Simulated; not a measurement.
**Ni (interface cell): density, localisation and related maps**

```yaml
crystal:
  lattice:
    - [3.46315, 0.00000, 0.00000]
    - [-1.73157, 3.87191, 0.00000]
    - [0.00000, 0.00000, 15.99382]
  atoms:
    - { symbol: Ni, position: [0.39992, 0.79983, 0.06969] }
    - { symbol: Ni, position: [0.20015, 0.40030, 0.27005] }
    - { symbol: Ni, position: [0.69683, 0.39366, 0.03827] }
    - { symbol: Ni, position: [0.49985, 0.99970, 0.22045] }
    - { symbol: Ni, position: [0.89875, 0.79749, 0.31662] }
    - { symbol: Ni, position: [0.80125, 0.60251, 0.17388] }
    - { symbol: Ni, position: [0.60417, 0.20834, 0.36635] }
    - { symbol: Ni, position: [0.09583, 0.19166, 0.12414] }
    - { symbol: Ni, position: [0.30008, 0.60017, 0.42081] }
    - { symbol: Ni, position: [0.00317, 0.00634, 0.45223] }
    - { symbol: Ni, position: [0.89992, 0.79983, 0.92081] }
    - { symbol: Ni, position: [0.70015, 0.40030, 0.72045] }
    - { symbol: Ni, position: [0.19683, 0.39366, 0.95223] }
    - { symbol: Ni, position: [0.99985, 0.99970, 0.77005] }
    - { symbol: Ni, position: [0.39875, 0.79749, 0.67388] }
    - { symbol: Ni, position: [0.30125, 0.60251, 0.81662] }
    - { symbol: Ni, position: [0.10417, 0.20834, 0.62414] }
    - { symbol: Ni, position: [0.59583, 0.19166, 0.86635] }
    - { symbol: Ni, position: [0.80008, 0.60017, 0.56969] }
    - { symbol: Ni, position: [0.50317, 0.00634, 0.53827] }
```

Spin-polarised.

Computed with an electronic-structure code, DFT PBEsol, scalar-relativistic, plane waves, PAW.

The density is the valence pseudo-density of a PAW calculation; it isn't the true density close to the nuclei.

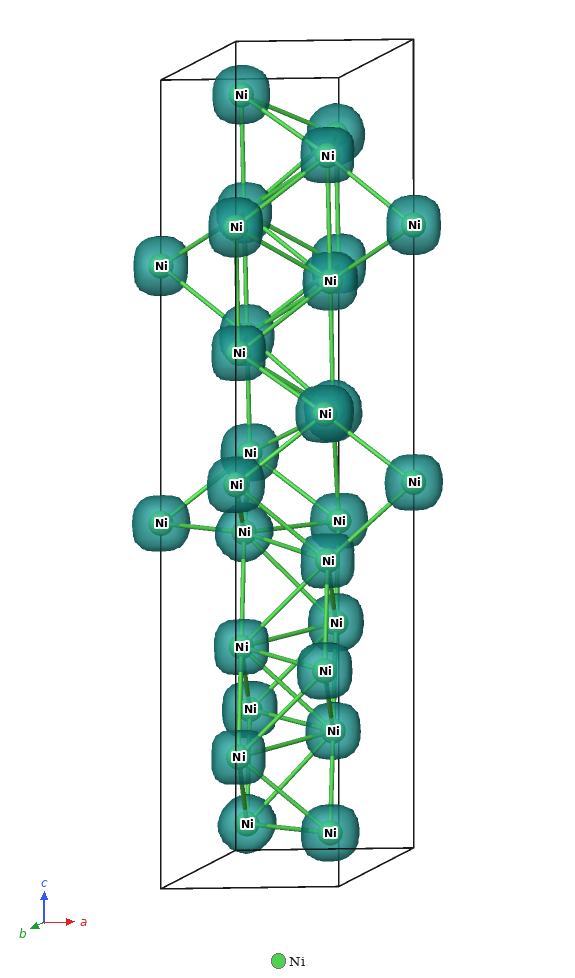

Figure 1. Isosurface of the spin density (up minus down) at +0.2 e/Å³ (teal), seen at an oblique angle. Sticks mark near contacts.

Q: Where is the spin, and how is it ordered?

A: The largest spin moments sit on Ni: +0.7 μB (×20) in one cell of 20 atoms: parallel main moments (a ferromagnetic arrangement) in this solution. The cell of the calculation (20 atoms) carries 12.4 μB of net spin moment.

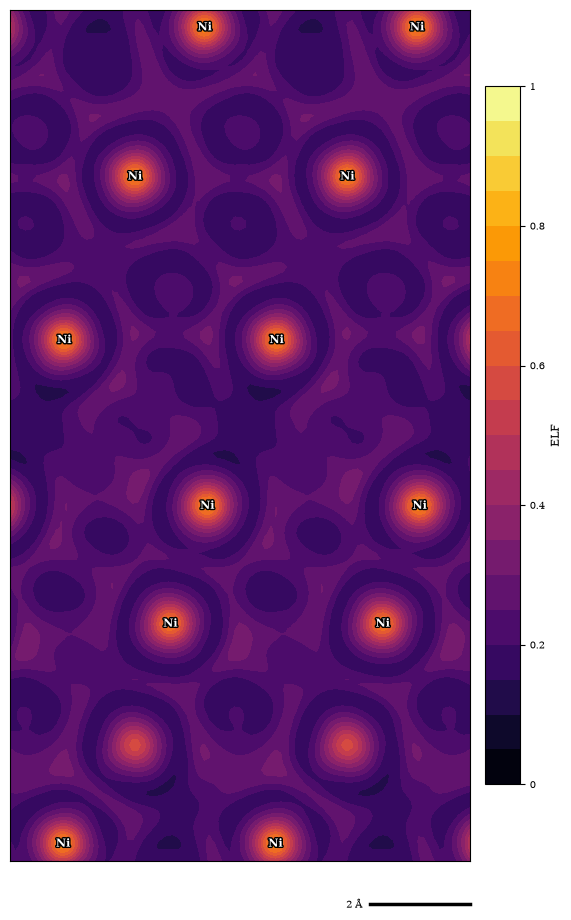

Figure 2. Electron localisation function on the (101) plane of the calculation cell.

Q: What does the map show?

A:
- The plane passes through Ni nuclei.
- Atoms just off the plane (Ni, 0.3 Å away) can leave unmarked features too.
- Ni–Ni (2.47 Å): the ELF is about 0.25 at the midpoint (no shared electron pair shows on this line).
- The features right at Ni lie inside the PAW spheres, where the map follows smoothed inner orbitals and isn't to be read closely.

Q: Does the calculation make it a metal, or give it a gap?

A: It is metallic or semimetallic at this level of theory: no gap opens.

A run of the PBEsol cell relaxation behind this (20 atoms in its input) took 23 min of wall time on 4 threads of Arm Neoverse V1, with a peak memory of 4 GiB. The command was `dft run input.yaml --threads 4 --pin off --max-ram 12288MiB --backend cpu --events-out ev --progress --plain --runs-dir out`. The host was shared, and the program was a development build.
